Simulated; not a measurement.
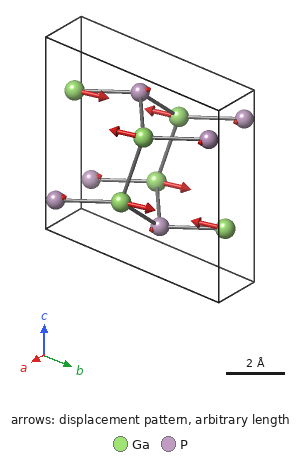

Phonons of crystalline GaP, space group R-3m (No. 166), at the zone centre of a doubled cell. The levels lie at 72, 73, 75, 80, 95, 101, 212, 247, 252, 266, 269, 312, 313 (×2), 320, 350, 352 (×2), 365, 443, 445 cm⁻¹. One mode is drawn. The red arrows are the displacements of the atoms (eigenvector over the root of the mass), of arbitrary overall length and sign. A ball-and-stick model of the cell of the calculation, seen slightly off an axis.

Method: DFT PBE, scalar-relativistic, plane waves, PAW. Settings: plane-wave cutoff 420 eV; k-point mesh 8 × 4 × 4; occupations gaussian; smearing width 0.05 eV; no spin polarisation.

Frequencies are those without the non-analytic (LO–TO) term.

### To which level does it belong?

The level at 212 cm⁻¹. This is a non-degenerate mode, level 7 of 19, counted from below (the three translations aside). Atoms of one kind move against one another, with no net shift of any sublattice; the kinetic energy is shared as Ga 99 %, P 1 %. It changes sign from one half of the doubled cell to the other: it belongs to the zone boundary, q = (0, 1/2, 1/2) in the reciprocal vectors of the undoubled cell.

Timing: the PBE phonon run behind this took 3.5 min of wall time on 2 threads of Intel Xeon Platinum 8259CL (Skylake/Cascade Lake), with a peak memory of 0.81 GiB. The command was `dft run input.yaml --threads 2 --pin off --max-ram 5120MiB --backend cpu --events-out ev --progress --plain --runs-dir out`. The host was shared, and the program was a development build.
